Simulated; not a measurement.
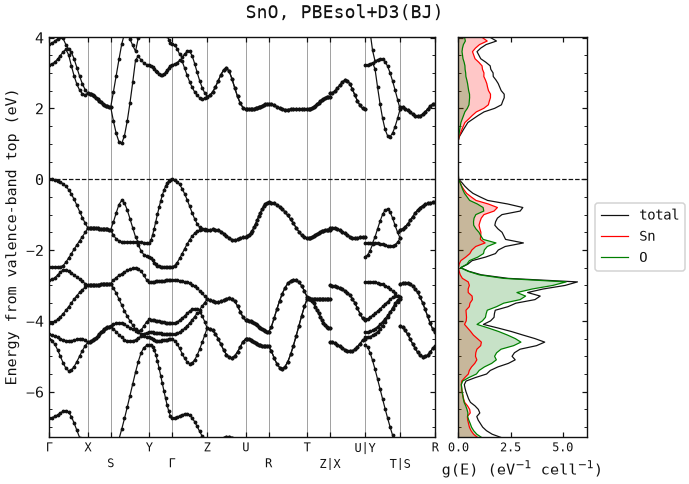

Band structure and density of states. Energies are counted from the top of the valence band. The partial curves are projected on Löwdin-orthogonalised atomic shells.

> What lattice type does the k path imply?

A primitive orthorhombic lattice: the path Γ–X–S–Y–Γ–Z–U–R–T–Z|X–U|Y–T|S–R runs through the special points of its Brillouin zone.

Structure: SnO, space group Pmn2_1, 4 atoms in the cell.

Level of theory: DFT PBEsol+D3(BJ), scalar-relativistic, plane waves, PAW, no spin polarisation, 8×6×8 k mesh, Gaussian smearing of 0.02 eV.

> Metal, semiconductor or insulator, and what is the gap?

The bands leave a gap. The gap along this path is 1.01 eV and indirect, from the valence-band top at Γ to the conduction-band bottom between S and Y; the smallest direct gap is 1.61 eV, between S and Y.

> How many bands meet at the valence-band top?

The top valence level at Γ is a single band, not degenerate (spin aside).

> How much do the top valence band and the lowest conduction band disperse along the path?

The top valence band spans 1.8 eV and the lowest conduction band 2.7 eV.

> What are the direct gaps at T, X and S?

The direct gaps are 3.64 eV at T, 3.80 eV at X and 3.46 eV at S.

Timing: the PBEsol+D3(BJ) single point behind this (4 atoms in its input) took 2.2 min of wall time on one thread of Arm Neoverse V1, with a peak memory of 0.52 GiB. The command was `dft run input.yaml --threads 1 --pin off --max-ram 2560MiB --backend cpu --events-out ev --progress --plain --runs-dir out`. The host was shared, so the time is rough. The program was a development build.
